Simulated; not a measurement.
## What a change does: single-point calculation on SrTiO3

System: SrTiO3 (P4mm, 5 atoms in the cell).
Method of the first run: DFT PBE, scalar-relativistic, plane waves, PAW, PAW set soft_1, no spin polarisation.

The structure derives from an entry of the Crystallography Open Database. Text and figures count atoms from 1; the logs count them from 0 in places.

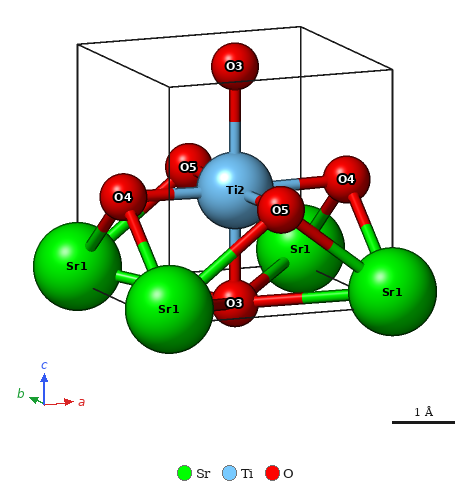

Fig. 1: The input geometry (ball-and-stick view of the cell of the calculation, set on other vectors, seen slightly off an axis; atoms are numbered from 1 in the order of the input). An atom can appear more than once, as a periodic image.

Input file, the first run:
```yaml
crystal:
  lattice:
    - [3.9364094381, 0.0, 0.0]
    - [0.0, 3.9364094381, 0.0]
    - [0.0, 0.0, 3.9364094381]
  atoms:
    - { symbol: Sr, position: [0.062003291, 0.0, 0.0] }
    - { symbol: Ti, position: [0.4365176476, 0.5, 0.5] }
    - { symbol: O, position: [-0.0400433309, 0.5, 0.5] }
    - { symbol: O, position: [0.4452039083, 0.0, 0.5] }
    - { symbol: O, position: [0.4452039083, 0.5, 0.0] }
basis:
  ecutwfc: 520.0
kpoints:
  mp_grid: { grid: [8, 8, 8] }
hamiltonian:
  xc: pbe
  pseudopotentials: { kind: paw, paw: { folder: soft_1 } }
scf:
  occupations: { method: gaussian, width: 0.05 }
output:
  forces: true
  stress: true
  eigenvalues: true
```

Launched with:
```bash
dft run input.yaml --threads 2 --pin off --max-ram 4096MiB --backend cpu --events-out ev --progress --plain --runs-dir out
```

Hardware: 2 threads of Arm Neoverse N1, 98 GiB of memory available, shared host.

Output, shortened to warnings, some set-up lines, iterations and results (the first run):
```
Basis set: ecut = 520 eV, 1647 PW (Γ), exchange–correlation on 60×60×60 points (8 copies of the dense FFT grid, shifted against one another)
Symmetry: 8 space group operations
k-points: 75 of 512 (time reversal used)
Initial density: superposition of atomic densities (chi_scale 0.1, normalization cell, long waves kept (reshape's long-wave potential 0.00 eV rms))
[...]
SCF iter   1: F=—  HF=-7754.484473 eV  |F-HF|=—  |Δ(HF+E_count)|=         —  Δρ=5.20e-2  dr2=2.00e0  ethr=3.10e-3  ⟨swp⟩=7.6  Hψ=10110  notcnv=0
SCF iter   2: F=—  HF=-7754.219113 eV  |F-HF|=—  |Δ(HF+E_count)|=   2.65e-1  Δρ=3.01e-2  dr2=7.52e-1  ethr=3.10e-3  ⟨swp⟩=2.3  Hψ=2916  notcnv=0  defer=75
SCF iter   3: F=—  HF=-7754.101136 eV  |F-HF|=—  |Δ(HF+E_count)|=   1.18e-1  Δρ=7.13e-3  dr2=1.93e-2  ethr=1.88e-3  ⟨swp⟩=2.2  Hψ=3483  notcnv=0  defer=75
SCF iter   4: F=—  HF=-7754.108481 eV  |F-HF|=—  |Δ(HF+E_count)|=   7.34e-3  Δρ=2.66e-3  dr2=3.38e-3  ethr=4.82e-5  ⟨swp⟩=2.3  Hψ=3110  notcnv=0
SCF iter   5: F=—  HF=-7754.110039 eV  |F-HF|=—  |Δ(HF+E_count)|=   1.56e-3  Δρ=5.62e-4  dr2=1.67e-4  ethr=8.45e-6  ⟨swp⟩=2.0  Hψ=3322  notcnv=0
SCF iter   6: F=—  HF=-7754.110162 eV  |F-HF|=—  |Δ(HF+E_count)|=   1.23e-4  Δρ=2.16e-4  dr2=3.24e-5  ethr=4.18e-7  ⟨swp⟩=2.0  Hψ=2939  notcnv=0
SCF iter   7: F=—  HF=-7754.110191 eV  |F-HF|=—  |Δ(HF+E_count)|=   2.89e-5  Δρ=6.23e-5  dr2=3.01e-6  ethr=8.09e-8  ⟨swp⟩=2.0  Hψ=2923  notcnv=0
SCF iter   8: F=—  HF=-7754.110191 eV  |F-HF|=—  |Δ(HF+E_count)|=   2.45e-7  Δρ=1.53e-5  dr2=1.15e-7  ethr=7.53e-9  ⟨swp⟩=2.1  Hψ=2812  notcnv=0
SCF iter   9: F=-7754.110191 eV  HF=-7754.110191 eV  |F-HF|=3.29e-10  |Δ(HF+E_count)|=   2.99e-8  Δρ=3.95e-6  dr2=6.27e-9  ethr=2.50e-10  ⟨swp⟩=5.5  Hψ=7834  notcnv=0
SCF 1 converged in 9 iterations: F = -7754.110191 eV  dr2 = 6.27e-9
SCF converged after 9 iterations
Free energy (F): -7754.110191 eV
Harris-Foulkes:  -7754.110191 eV  (|F-HF|=3.29e-10)
Internal energy: -7754.110191 eV  (E = F + TS)
E sigma→0 (E₀):  -7754.110191 eV
Fermi energy:    10.385124 eV
--- Per-component energies (eV) ---
  E_band       = -221.362786
  E_kinetic    = 1023.047090
  E_local      = -2559.069655  (includes V_loc(G=0)·N_el)
  E_nonlocal   = 447.619360
  E_hartree    = 895.131941
  E_xc         = -510.647491
  E_vxc        = -581.012289  (∫ρ·V_xc dr)
  E_paw        = -4218.099481  (= ΣΔE_a)
  E_vpaw       = -342.211694  (= ΣTr[D̂ρ^β])
  E_aug_tail   = 0.000600  (compensation charges beyond the density's cutoff)
  E_ewald      = -2832.092555
  E_smearing   = -0.000000  (= −TS)
  E_closure    = -0.000000  (closes the sum)
  Σ components = -7754.110191   (vs F -7754.110191, Δ=0.00e0)
--- Forces (eV/Å), atoms counted from 1 ---
  atom   1  Sr    -1.93953983     0.00000000     0.00000000
  atom   2  Ti     1.14404654     0.00000000     0.00000000
  atom   3  O      0.01328066     0.00000000     0.00000000
  atom   4  O      0.39109745    -0.00000000     0.00000000
  atom   5  O      0.39109745     0.00000000     0.00000000
  max |Σ_I F_I| component: 1.77e-5 eV/Å
--- Stress (GPa, compression-positive) ---
        5.132348       0.000000       0.000000
        0.000000       5.950314       0.000000
        0.000000       0.000000       5.950314
  P = ⅓ Tr σ = 5.6777 GPa (56.777 kbar)
```

The input of the second run differs as follows (lines with − go, lines with + come):
```diff
-    - { symbol: Sr, position: [0.062003291, 0.0, 0.0] }
-    - { symbol: Ti, position: [0.4365176476, 0.5, 0.5] }
-    - { symbol: O, position: [-0.0400433309, 0.5, 0.5] }
-    - { symbol: O, position: [0.4452039083, 0.0, 0.5] }
-    - { symbol: O, position: [0.4452039083, 0.5, 0.0] }
+    - { symbol: Sr, position: [-0.0459115954, 0.0, 0.0] }
+    - { symbol: Ti, position: [0.5682112654, 0.5, 0.5] }
+    - { symbol: O, position: [0.0056959412, 0.5, 0.5] }
+    - { symbol: O, position: [0.5208318016, 0.0, 0.5] }
+    - { symbol: O, position: [0.5208318016, 0.5, 0.0] }
-  ecutwfc: 520.0
+  ecutwfc: "400 eV"
+  xc_grid: 3
```

Predict how the results change.

With the same functional and potentials, the second run lies 3.3 meV per atom lower (other lines of the input change too). The gap on the mesh goes from 1.72 to 1.95 eV. The pressure goes from 5.68 to 6.77 GPa. The largest force goes from 1.940 to 3.000 eV/Å. The number of SCF iterations is the same. The plane waves at Γ go from 1647 to 1141.

Output, shortened to warnings, some set-up lines, iterations and results (the second run):
```
Warning: basis.ecutwfc = 400 eV is below the records' recommended 420 eV, and the density's cutoff is lower with it unless basis.ecutrho_ratio is high enough to keep the records' density cutoff: compare with a run at a higher cutoff
Basis set: ecut = 400 eV, 1141 PW (Γ), exchange–correlation on 81×81×81 points (27 copies of the dense FFT grid, shifted against one another)
Symmetry: 8 space group operations
k-points: 75 of 512 (time reversal used)
Initial density: superposition of atomic densities (chi_scale 0.1, normalization cell, long waves kept (reshape's long-wave potential 0.00 eV rms))
[...]
SCF iter   1: F=—  HF=-7754.415751 eV  |F-HF|=—  |Δ(HF+E_count)|=         —  Δρ=5.11e-2  dr2=1.63e0  ethr=3.10e-3  ⟨swp⟩=7.5  Hψ=9938  notcnv=0
SCF iter   2: F=—  HF=-7754.198676 eV  |F-HF|=—  |Δ(HF+E_count)|=   2.17e-1  Δρ=2.87e-2  dr2=5.90e-1  ethr=3.10e-3  ⟨swp⟩=2.1  Hψ=2786  notcnv=0  defer=75
SCF iter   3: F=—  HF=-7754.118461 eV  |F-HF|=—  |Δ(HF+E_count)|=   8.02e-2  Δρ=6.58e-3  dr2=1.64e-2  ethr=1.48e-3  ⟨swp⟩=2.2  Hψ=3543  notcnv=0  defer=75
SCF iter   4: F=—  HF=-7754.125265 eV  |F-HF|=—  |Δ(HF+E_count)|=   6.80e-3  Δρ=2.53e-3  dr2=2.97e-3  ethr=4.10e-5  ⟨swp⟩=2.8  Hψ=3758  notcnv=0
SCF iter   5: F=—  HF=-7754.126232 eV  |F-HF|=—  |Δ(HF+E_count)|=   9.66e-4  Δρ=4.44e-4  dr2=1.11e-4  ethr=7.43e-6  ⟨swp⟩=2.1  Hψ=3168  notcnv=0
SCF iter   6: F=—  HF=-7754.126341 eV  |F-HF|=—  |Δ(HF+E_count)|=   1.10e-4  Δρ=1.47e-4  dr2=1.60e-5  ethr=2.77e-7  ⟨swp⟩=2.0  Hψ=2906  notcnv=0
SCF iter   7: F=—  HF=-7754.126770 eV  |F-HF|=—  |Δ(HF+E_count)|=   4.29e-4  Δρ=5.79e-5  dr2=1.79e-6  ethr=3.99e-8  ⟨swp⟩=2.0  Hψ=3300  notcnv=0
SCF iter   8: F=—  HF=-7754.126771 eV  |F-HF|=—  |Δ(HF+E_count)|=   1.70e-7  Δρ=1.53e-5  dr2=1.25e-7  ethr=4.47e-9  ⟨swp⟩=2.1  Hψ=2714  notcnv=0
SCF iter   9: F=-7754.126771 eV  HF=-7754.126771 eV  |F-HF|=5.98e-10  |Δ(HF+E_count)|=   5.65e-9  Δρ=3.62e-6  dr2=4.82e-9  ethr=2.50e-10  ⟨swp⟩=5.5  Hψ=7526  notcnv=0
SCF 1 converged in 9 iterations: F = -7754.126771 eV  dr2 = 4.82e-9
SCF converged after 9 iterations
Free energy (F): -7754.126771 eV
Harris-Foulkes:  -7754.126771 eV  (|F-HF|=5.98e-10)
Internal energy: -7754.126771 eV  (E = F + TS)
E sigma→0 (E₀):  -7754.126771 eV
Fermi energy:    10.588717 eV
--- Per-component energies (eV) ---
  E_band       = -219.298593
  E_kinetic    = 1024.263748
  E_local      = -2550.616923  (includes V_loc(G=0)·N_el)
  E_nonlocal   = 447.736637
  E_hartree    = 891.769364
  E_xc         = -510.698908
  E_vxc        = -581.055376  (∫ρ·V_xc dr)
  E_paw        = -4218.624691  (= ΣΔE_a)
  E_vpaw       = -343.166640  (= ΣTr[D̂ρ^β])
  E_aug_tail   = 0.002258  (compensation charges beyond the density's cutoff)
  E_ewald      = -2837.958256
  E_smearing   = -0.000000  (= −TS)
  E_closure    = 0.000000  (closes the sum)
  Σ components = -7754.126771   (vs F -7754.126771, Δ=0.00e0)
--- Forces (eV/Å), atoms counted from 1 ---
  atom   1  Sr     1.31019061    -0.00000000     0.00000000
  atom   2  Ti    -2.99996323    -0.00000000     0.00000000
  atom   3  O      1.75407970    -0.00000000     0.00000000
  atom   4  O     -0.03214197     0.00000000     0.00000000
  atom   5  O     -0.03214197     0.00000000     0.00000000
  max |Σ_I F_I| component: 2.31e-5 eV/Å
--- Stress (GPa, compression-positive) ---
       12.381430       0.000000       0.000000
        0.000000       3.957119       0.000000
        0.000000       0.000000       3.957119
  P = ⅓ Tr σ = 6.7652 GPa (67.652 kbar)
```

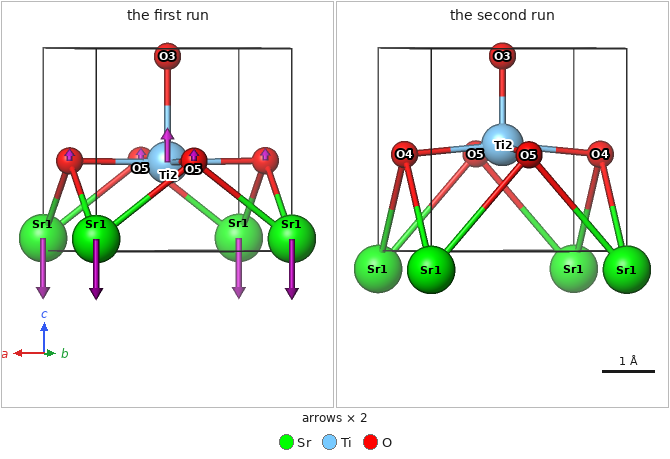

Fig. 2: The two input geometries at one scale (ball-and-stick view of the cell of the calculation, set on other vectors, seen at an oblique angle). The pink arrows on the first give the shifts of the atoms relative to the cell, with their mean removed, magnified 2 times. The atom that moves furthest is Sr1 (0.60 Å). By element the largest moves are Sr 0.60 Å, Ti 0.34 Å, O 0.12 Å. (The mean shift of all atoms is removed.) The cell doesn't change. Among the contacts that change: Sr1–O4 3.126 → 2.604 Å, Ti2–O3 1.876 → 2.214 Å, Sr1–O3 2.812 → 2.791 Å, Ti2–O4 1.969 → 1.977 Å.

The two runs side by side:

| quantity | the first run | the second run |
| --- | --- | --- |
| outcome | converged | converged |
| free energy per atom (eV) | −1550.8220 | −1550.8254 |
| gap on the mesh (eV) | 1.72 | 1.95 |
| pressure (GPa) | 5.68 | 6.77 |
| largest force (eV/Å) | 1.940 | 3.000 |
| SCF iterations | 9 | 9 |
| irreducible k-points | 75 | 75 |
| plane waves at Γ | 1647 | 1141 |
| wall time (shared host) | 14 s | 11 s |

For the first run: The cell is under a pressure of 5.7 GPa at this level, so it is not at its volume of zero pressure. For the second run: These settings are looser than, or depart from, a standard set-up, so the numbers are not reference values for this system. Warnings: the cutoff is below the recommended one. The mesh needn't hold the band edges, so the true gap of this method can differ.
